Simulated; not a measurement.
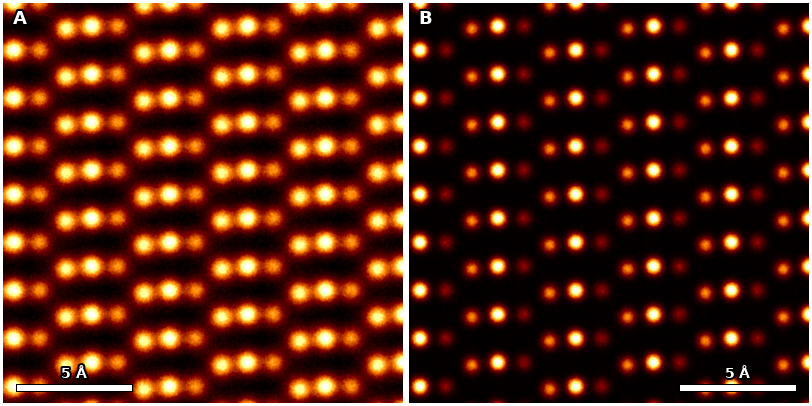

Two simulated images of the same area of TePtSe (P3m1, No. 156) along [201], with a probe of 0.53 Å. One is incoherent Z contrast (Z^1.7 per atom), the other the projected potential of neutral atoms blurred by the probe (iDPC-like, thin sample). Brightness is counted from the darkest point of the image. Shot noise was added. Atomic positions: the geometry relaxed with DFT PBEsol, scalar-relativistic, plane waves, PAW.

Question: Which panel is which, and how can one tell?

Answer: B is the Z-contrast image and A the potential image. The columns of 1 Se per repeat reach about 24 % of the brightest peak (1 Pt) in B but about 54 % in A, mainly since the potential grows much more slowly with atomic number.

Run time: the PBEsol cell relaxation behind this (3 atoms in its input) took 2.1 min on one thread (processor not recorded). The program was a development build.
